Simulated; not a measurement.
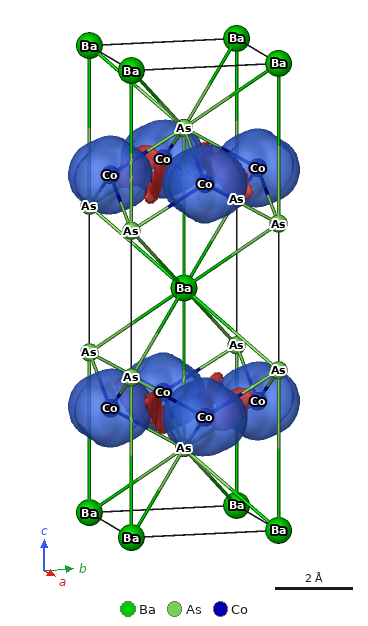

Figure 1: BaCo₂As₂. Isosurfaces of the spin density at +0.006 (blue) and −0.006 e/Å³ (red), seen slightly off an axis. Sticks mark near contacts.

Space group I4/mmm; a structure from a database of computed crystals, not necessarily the ambient phase; not relaxed (largest force 0.7 eV/Å); computed pressure about 3 GPa in this cell; spin-polarised.

These are results of Kohn-Sham DFT of a periodic cell, revPBE, built-in PAW, not measurements.

> Which atoms carry the moments, and with what signs?

The spin density sits on Co: +0.5 μB (×4) in one cell of 10 atoms: parallel moments (a ferromagnetic arrangement) in this solution. The cell of the calculation (5 atoms) carries 1.1 μB of net spin moment.

Run time: the revPBE band structure behind this (5 atoms in its input) took 64 s (wall time) on 2 threads of Intel Xeon Platinum 8259CL (Skylake/Cascade Lake), with a peak memory of 0.94 GiB. The host was shared, and the program was a development build.
